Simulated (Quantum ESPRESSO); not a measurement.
## Energy of FeS$_{2}$ along an even scaling of the cell

System: FeS$_{2}$ (Pa-3, 12 atoms in the cell).
Method: Kohn-Sham DFT of a periodic cell, PBE, SSSP 1.3 efficiency PBE, spin-polarised (Quantum ESPRESSO 7.5).

The 7 runs differ only in the geometry, by an even scaling of the cell at fixed fractional positions. The structure derives from an entry of the Crystallography Open Database.

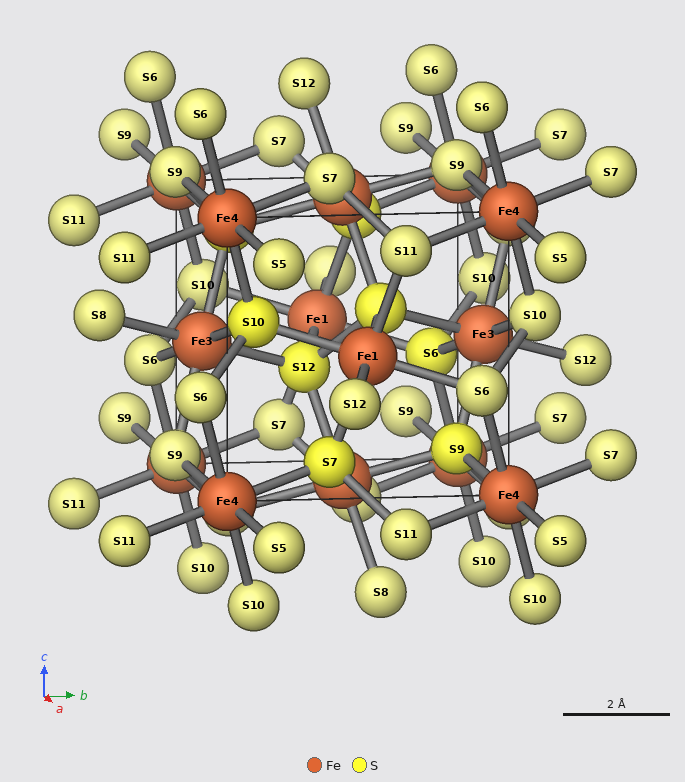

Figure 1. The structure of run 4 (ball-and-stick view of the cell of the calculation, seen slightly off an axis; neighbours outside the cell are drawn fainter; atoms are numbered from 1 in the order of the input). An atom can appear more than once, as a periodic image.

### Input of run 4
```
&CONTROL
  calculation = 'scf'
  prefix = 'pwscf'
  outdir = './tmp'
  pseudo_dir = './pseudo'
  tstress = .true.
  disk_io = 'nowf'
/
&SYSTEM
  ibrav = 0
  nat = 12
  ntyp = 2
  ecutwfc = 64
  ecutrho = 782
  nbnd = 75
  occupations = 'smearing'
  smearing = 'fd'
  degauss = 0.00367493
  nspin = 2
  starting_magnetization(1) = 0.1875
  starting_magnetization(2) = 0
/
&ELECTRONS
  conv_thr = 2.4d-09
  electron_maxstep = 120
  mixing_beta = 0.3
/
ATOMIC_SPECIES
Fe    55.8450 Fe.pbe-spn-kjpaw_psl.0.2.1.UPF
S     32.0600 s_pbe_v1.4.uspp.F.UPF
CELL_PARAMETERS angstrom
   5.4178000000    0.0000000000    0.0000000000
   0.0000000000    5.4178000000    0.0000000000
   0.0000000000    0.0000000000    5.4178000000
ATOMIC_POSITIONS crystal
Fe     0.0000000000    0.5000000000    0.5000000000
Fe     0.5000000000    0.5000000000    0.0000000000
Fe     0.5000000000    0.0000000000    0.5000000000
Fe     0.0000000000    0.0000000000    0.0000000000
S      0.3848200000    0.1151800000    0.8848200000
S      0.1151800000    0.8848200000    0.3848200000
S      0.8848200000    0.3848200000    0.1151800000
S      0.6151800000    0.6151800000    0.6151800000
S      0.6151800000    0.8848200000    0.1151800000
S      0.8848200000    0.1151800000    0.6151800000
S      0.1151800000    0.6151800000    0.8848200000
S      0.3848200000    0.3848200000    0.3848200000
K_POINTS automatic
5 5 5 0 0 0
```

Command:
```bash
OMP_NUM_THREADS=1 mpirun -n 2 pw.x -nk 2 -in pw.in > pw.out
```

Lattice vectors (Å) and fractional positions of run 4:
```
   5.417800    0.000000    0.000000
   0.000000    5.417800    0.000000
   0.000000    0.000000    5.417800
Fe  0.000000  0.500000  0.500000
Fe  0.500000  0.500000  0.000000
Fe  0.500000  0.000000  0.500000
Fe  0.000000  0.000000  0.000000
S   0.384820  0.115180  0.884820
S   0.115180  0.884820  0.384820
S   0.884820  0.384820  0.115180
S   0.615180  0.615180  0.615180
S   0.615180  0.884820  0.115180
S   0.884820  0.115180  0.615180
S   0.115180  0.615180  0.884820
S   0.384820  0.384820  0.384820
```

Run 2 differs from it as follows:
```diff
-   5.4178000000    0.0000000000    0.0000000000
-   0.0000000000    5.4178000000    0.0000000000
-   0.0000000000    0.0000000000    5.4178000000
+   5.3445775105    0.0000000000    0.0000000000
+   0.0000000000    5.3445775105    0.0000000000
+   0.0000000000    0.0000000000    5.3445775105
```

### Results, with one run withheld

```csv
run,volume per atom (Å³),"free energy per atom, from the lowest run given (meV)",pressure (GPa),gap on the mesh (eV)
1,12.457,23.02,9.62,0.60
2,12.722,?,?,?
3,12.987,1.69,1.89,0.61
4,13.252,0.00,−1.35,0.61
5,13.517,3.35,−4.24,0.61
6,13.782,11.32,−6.81,0.61
7,14.047,23.26,−9.09,0.61
```

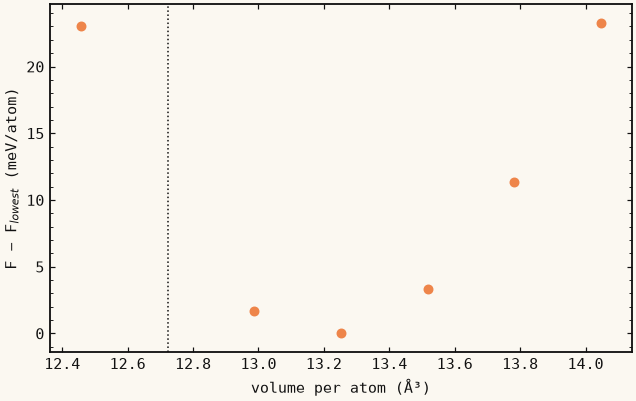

Figure 2. Free energy per atom of the runs given; the dotted line marks run 2.

Fit the runs given and predict run 2.

A cubic polynomial in V^(−2/3) (the Birch–Murnaghan form), fitted to the 6 runs given, misses them by at most 0.03 meV per atom. With x = V^(−2/3) − 0.17794 Å⁻², it reads F = 0.41427 − 964.8 x + 4.5013e+05 x² + 1.0466e+06 x³ (meV per atom). At run 2 it gives 9.13 meV per atom, and the run itself gives 9.13. The slope of the fit gives a pressure −dF/dV of 6.37 GPa there, and the run prints 5.53 GPa. The two needn't agree exactly: the fit is approximate, and the printed stress is taken on a finite basis. The fit has its minimum at 13.204 Å³ per atom, where V d²F/dV² gives 157 GPa. Cell shape and fractional positions are held, so this is the stiffness under even scaling; the relaxed bulk modulus wasn't computed.

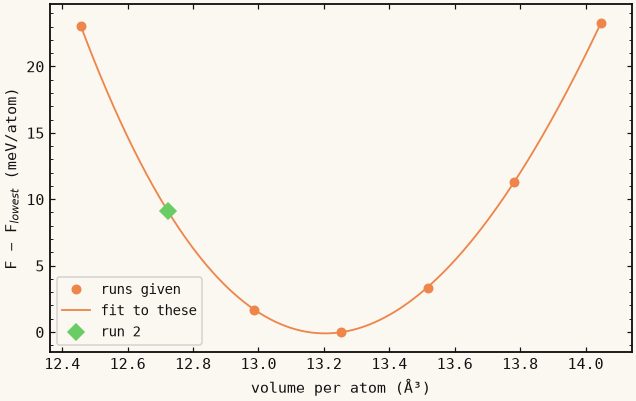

Figure 3. The fit and the withheld run.

### Some lines of the output (run 2)
```
[...]
     total energy              =   -1510.28595705 Ry
     total energy              =   -1510.29311458 Ry
     total energy              =   -1510.29491756 Ry
     total energy              =   -1510.29519725 Ry
     total energy              =   -1510.29527973 Ry
     total energy              =   -1510.29529714 Ry
     total energy              =   -1510.29530550 Ry
     total energy              =   -1510.29530934 Ry
     total energy              =   -1510.29531111 Ry
     the Fermi energy is    13.7625 ev
!    total energy              =   -1510.29531280 Ry
     The total energy is F=E-TS. E is the sum of the following terms:
     Computing stress (Cartesian axis) and pressure
          total   stress  (Ry/bohr**3)                   (kbar)     P=       55.29
```

Notes: Semilocal DFT without U tends to delocalise the d electrons of such compounds and to underestimate the gap.

Time and hardware: 7 timed runs behind this (PBE single point; inputs of 12 atoms) took 3.7 to 4.6 min of wall time each (median 4 min), on 2 MPI ranks of Intel Xeon 6975P-C (Granite Rapids). The hosts were shared with other jobs, which can slow a run.
